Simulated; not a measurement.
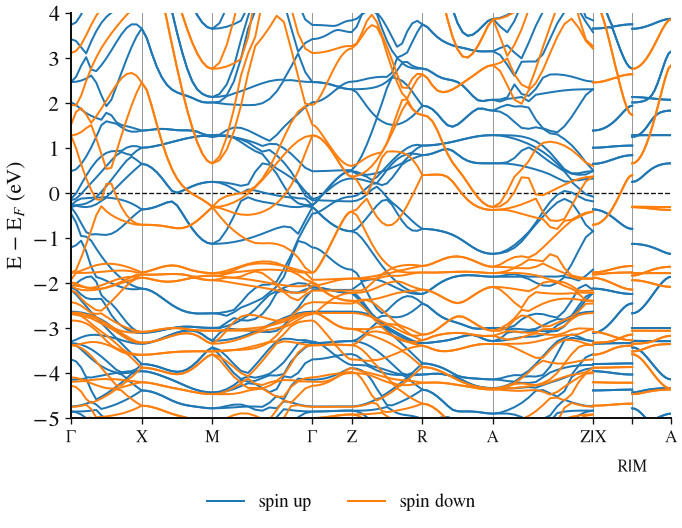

Band structure. Energies are counted from the Fermi level.

> Which of these calculations gave it?
A. Ni₃Ge, space group Pm-3m, 4 atoms in the cell; PBEsol, no spin polarisation
B. MnCuAs, space group P4/nmm (No. 129), 6 atoms in the cell; PBEsol
C. TiAl, space group Pm-3m (No. 221), 2 atoms in the cell; PBEsol
D. CoSi₂, space group Fm-3m, 3 atoms in the cell; PBEsol, no spin polarisation

B. A metal: 5 spin-up and 4 spin-down bands cross the Fermi level along this path. Bands cross the Fermi level on Γ–X, X–M, M–Γ, Γ–Z, Z–R, R–A, A–Z and X–R, and not on M–A. At Γ the nearest levels lie 0.13 eV below and 0.48 eV above the Fermi level. A primitive tetragonal lattice: the path Γ–X–M–Γ–Z–R–A–Z|X–R|M–A runs through the special points of its Brillouin zone.

DFT PBEsol, scalar-relativistic, plane waves, PAW, spin-polarised, 10×10×6 k mesh.

A lower state was found for this cell.

Time and hardware: 4 timed runs behind this (inputs of 2 to 6 atoms) took 15 s to 1.7 min of wall time each, on 1 to 2 threads of various AMD EPYC and Arm Neoverse processors. The hosts were shared, and the program was a development build.
